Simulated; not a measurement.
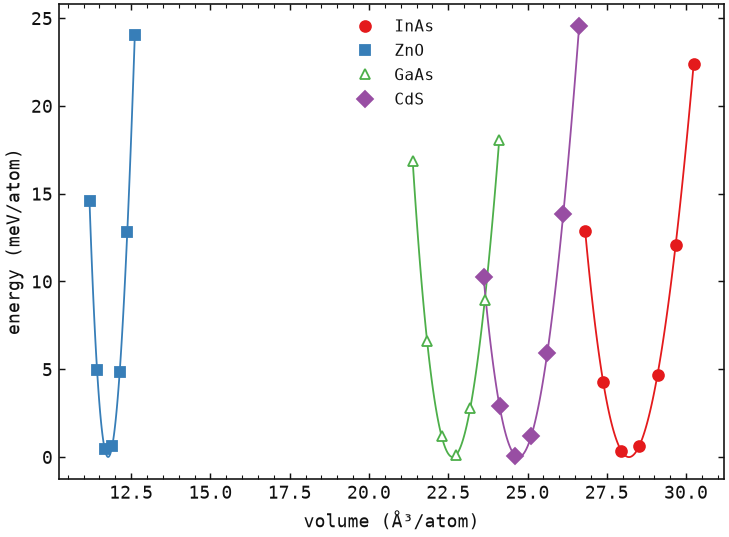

Caption: Energy against volume, with one curve for each compound, for CdS, GaAs, InAs and ZnO (all in space group P6_3mc (No. 186)).

Settings that differ: InAs: k mesh 7×7×4; ZnO: k mesh 9×9×5; GaAs: k mesh 8×8×4; CdS: k mesh 7×7×4.

The fitted equilibrium volumes, smallest first, are ZnO 11.773, GaAs 22.638, CdS 24.717, InAs 28.198 Å³/atom. The fitted bulk moduli, smallest first, are InAs 55.5, CdS 61.2, GaAs 68.8, ZnO 145.3 GPa.

How it was computed, with an electronic-structure code: all-electron LAPW DFT, no spin polarisation; energies at scaled volumes of the given cell, shape and fractions fixed, counted from the fit's minimum, third-order Birch-Murnaghan fit. Level: PBEsol.

occupations Fermi–Dirac; smearing width 0.05 eV; potentials all electron LAPW, scalar relativistic.

Note: shape and atomic fractions are frozen while scaling, which makes layered, chain and framework solids too stiff.

Run times: 4 timed runs behind this (PBEsol equation of state; inputs of 4 atoms) took 2.5 to 6.4 min of wall time each, on 2 threads of various AMD EPYC and Intel Xeon processors. The hosts were shared, and the program was a development build.
